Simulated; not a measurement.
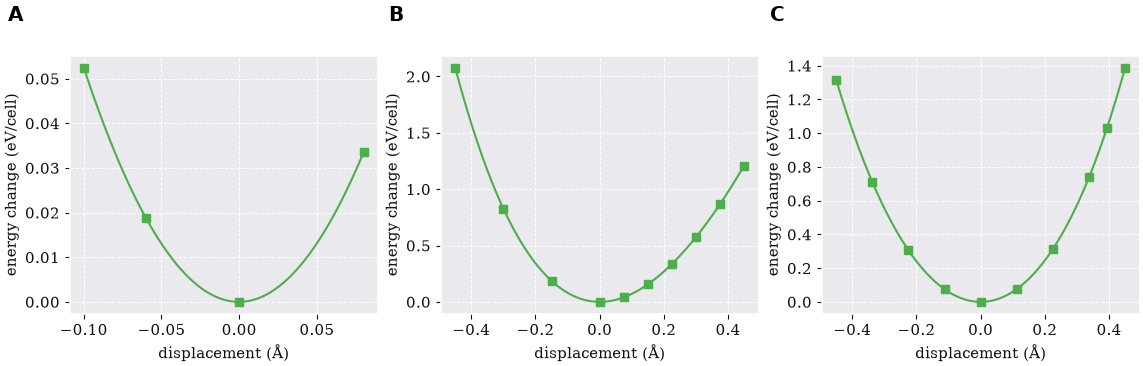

Each panel shows the energy change against displacement for one of these solids: AlCo, Pm-3m (No. 221), 11.2 Å³/atom, direction [0.57735, -0.57735, -0.57735], moved atom 1; InGaN₂, P3m1 (No. 156), 13.4 Å³/atom, direction [0.0, -0.61064, -0.79191], moved atom 4; Nb₂O₅, C2 (No. 5), 11.0 Å³/atom, direction [0.57735, 0.57735, 0.57735], moved atom 4.

Computed with an electronic-structure code: one atom of a crystal moved along a line, all else fixed, by plane-wave density functional theory with PAW datasets, free energies less that of the undisturbed cell; scalar-relativistic. Level: PBEsol, no spin polarisation.

> Match the panels to the solids.

A is AlCo (energy change from 0.0000 eV/cell to 0.0525 eV/cell); B is Nb₂O₅ (energy change from 0.00 eV/cell to 2.08 eV/cell); C is InGaN₂ (energy change from 0.00 eV/cell to 1.39 eV/cell).

For AlCo, limits of the calculation: no spin polarisation, a magnetic state may lie lower.

Time and hardware: 24 of the runs behind this (PBEsol single point; inputs of 4 to 8 atoms) took 9.1 to 92 s of wall time each (median 27 s), on 1 to 2 threads of Intel Xeon 6975P-C (Granite Rapids) or Intel Xeon Platinum 8259CL (Skylake/Cascade Lake). The hosts were shared with other jobs. The program was a development build.
